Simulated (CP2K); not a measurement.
```
CELL_PARAMETERS angstrom
6.08800 0.00000 0.00000
0.00000 3.04400 0.00000
0.00000 0.00000 3.04400
ATOMIC_POSITIONS crystal
Rh 0.25000 0.50000 0.50000
Rh 0.75000 0.50000 0.50000
Mn 0.00000 0.00000 0.00000
Mn 0.50000 0.00000 0.00000
```

Space group Pm-3m; spin-polarised.

Computed with Kohn-Sham DFT of a periodic cell, PBE, GTH-PBE with UZH-DZVP basis (short-range sets on d metals) in CP2K.

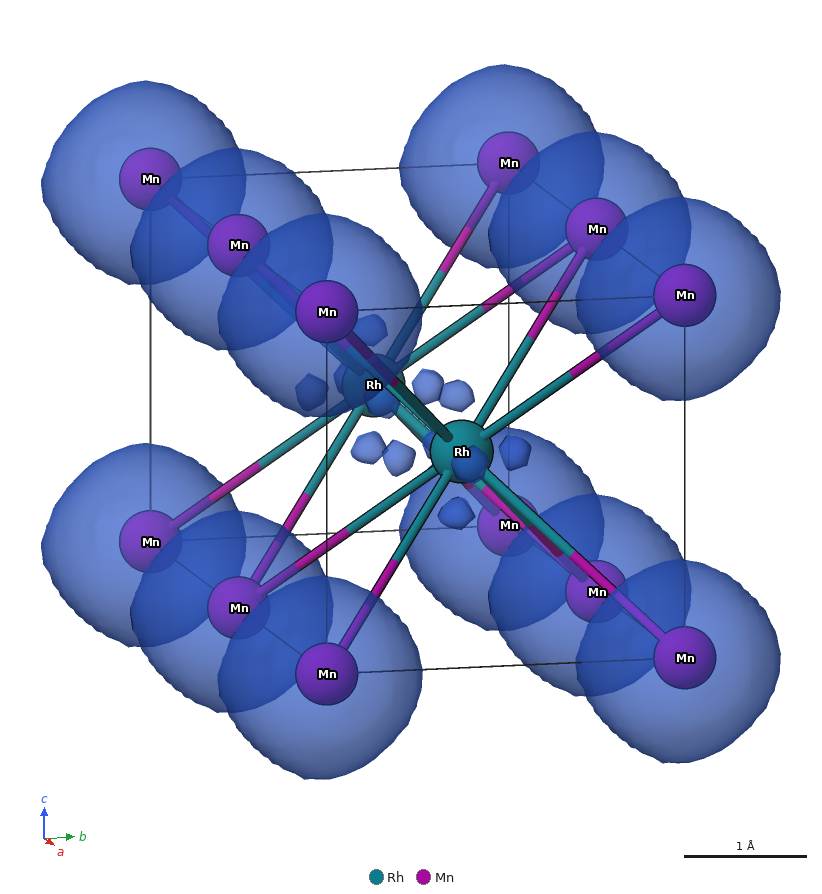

MnRh. Isosurfaces of the spin density (up minus down) at +0.4 (blue) and −0.4 e/Å³ (red), seen slightly off an axis. Sticks mark near contacts.

The density is the valence pseudo-density of a pseudopotential calculation; it isn't the true density close to the nuclei.

### Which atoms carry the moments, and with what signs?

The largest spin moments sit on Mn: +3.8 μB (×2) in one cell of 4 atoms, with smaller moments on other sites: Rh (up to +0.32 μB): parallel moments (a ferromagnetic arrangement) in this solution. The cell of the calculation (4 atoms) carries 8.2 μB of net spin moment.

Timing: the PBE single point behind this (4 atoms in its input) took 2.8 min of wall time on one thread of Arm Neoverse V2. Launch command: `OMP_NUM_THREADS=1 cp2k.psmp -i mnrh_scf.inp -o mnrh_scf.out`. The host was shared, so the time is rough.
